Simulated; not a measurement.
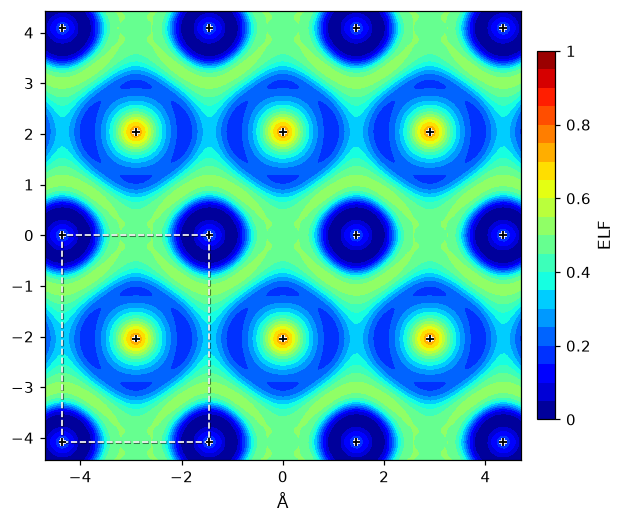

The electron localisation function on a plane through atoms (crosses mark nuclei in the plane).

Level of theory: DFT PBE, scalar-relativistic, plane waves, PAW.

Candidates:
A. Sc, a = 4.62 Å, b = 4.62 Å, c = 4.62 Å, α = 90.00°, β = 90.00°, γ = 90.00°. Space group Fm-3m; computed without spin polarisation.
B. ZnS (slab), a = 3.89 Å, b = 3.89 Å, c = 24.74 Å, α = 90.00°, β = 90.00°, γ = 120.00°. 
C. AlNi, a = 2.89 Å, b = 2.89 Å, c = 2.90 Å, α = 90.00°, β = 90.00°, γ = 90.00°. Space group P4/mmm; a structure from a database of computed crystals, not necessarily the ambient phase; computed without spin polarisation.

Which system is this?

Candidate C: AlNi on the (110) plane of the standardised cell, which holds Al and Ni. Al–Ni (2.51 Å): the ELF is about 0.40 at the midpoint.

Cost: 3 timed runs behind this (PBE cell relaxation) took 4.1 to 80 s of wall time each, on 1 to 4 threads of AMD EPYC 9R45 (Zen 5) or Arm Neoverse V2. The hosts were shared, and the program was a development build.
